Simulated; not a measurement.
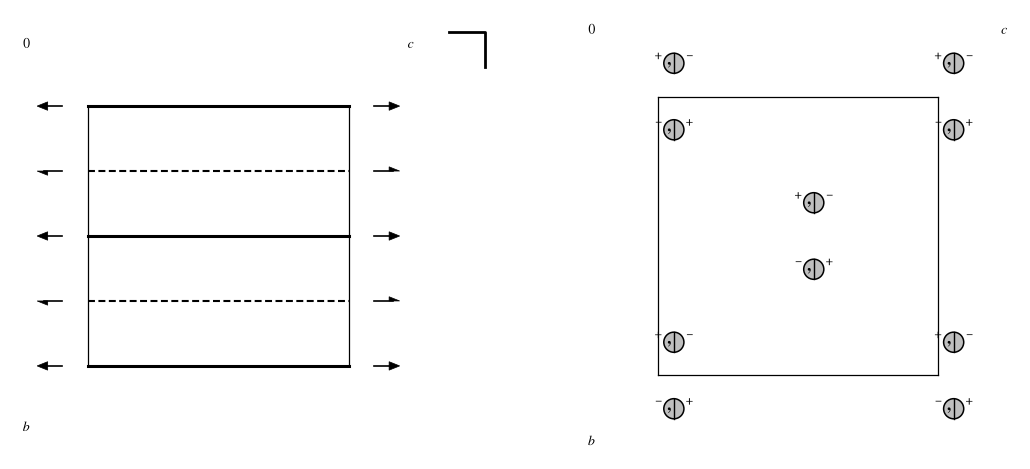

Symmetry elements (left) and general positions (right) of a space group, projected down a, computed from the operations of a computed or model structure of composition BaTiO3.

Symbols follow the International Tables: origin at the upper left, the third axis towards the viewer; heavy, dashed, dotted, dash-dotted and dash-dot-dot lines are mirror, in-plane glide, out-of-plane glide, diagonal (n; with arrows d) and double (e) glide planes seen edge on; arrows at the rim are 2 (full head) and 2₁ (half head) axes in the plane; the corner sign is a plane parallel to the page; fractions are heights. Handed screw axes carry their printed symbol instead of tails.

A circle is a general position, a comma marks the mirror image, + and − with a fraction give the height (along the projection axis: ½+ is ½ plus the coordinate, − is its negative), and a split circle stands for two positions above each other.

Identify the space group.

Amm2 (No. 38); A-centred orthorhombic, point group mm2, 8 general positions a cell.

List the elements shown.

mirror planes normal to b, at y = 0, 1/2; c glide planes normal to b, at y = 1/4, 3/4; a mirror plane normal to a at height 0; 2 axes along c at height 0; 2₁ axes along c at height 0. Heights repeat every half period.

Write the general positions (in any order).

For each centring vector (0, 0, 0), (0, 1/2, 1/2):
x, y, z
−x, −y, z
−x, y, z
x, −y, z

Timing: the calculation behind this (10 atoms in its input) took 4.4 min of wall time on 2 threads (processor not recorded). The command was `dft run input.yaml --threads 2 --pin off --max-ram 4096MiB --backend cpu --events-out ev --progress --plain --runs-dir out`. The program was a development build.
